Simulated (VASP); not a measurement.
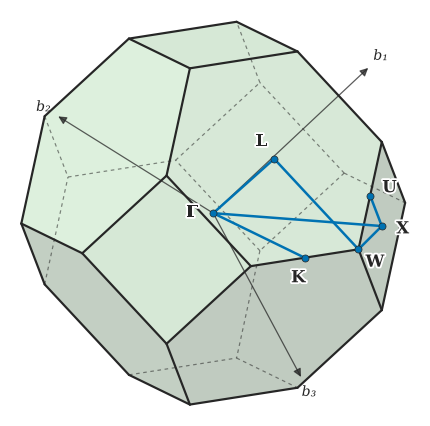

The first Brillouin zone and its special points. Crystal: Cu3Sn, a cell listed in the Materials Project, as set up for an electronic-structure calculation. All values are computed from the atomic coordinates in the standard setting (tolerance 0.002 Å).

Space group No. 225, Fm-3m; a = 6.166 Å, b = 6.166 Å, c = 6.166 Å, α = 90.00°, β = 90.00°, γ = 90.00°.

Labels and path follow the convention of Hinuma et al. (2017), as computed by seekpath; the arrows show the directions of the reciprocal primitive vectors b₁, b₂, b₃, in which coordinates are given; lengths include the factor 2π.

List the special points with their coordinates and distances from Γ.

```tsv
point	k₁	k₂	k₃	length of k (1/Å)
Γ	0	0	0	0.000
X	1/2	0	1/2	1.019
L	1/2	1/2	1/2	0.882
W	1/2	1/4	3/4	1.139
K	3/8	3/8	3/4	1.081
U	5/8	1/4	5/8	1.081
```

What is the zone's volume?

(2π)³ over the primitive cell's volume of 58.61 Å³: 4.23 Å⁻³.

Run time: the PBE single point behind this (4 atoms in its input) took 78 s of wall time on one MPI rank of Intel Xeon Platinum 8375C (Ice Lake). The command was `mpirun -np 1 vasp_std > vasp.out`. The host was shared with other jobs.
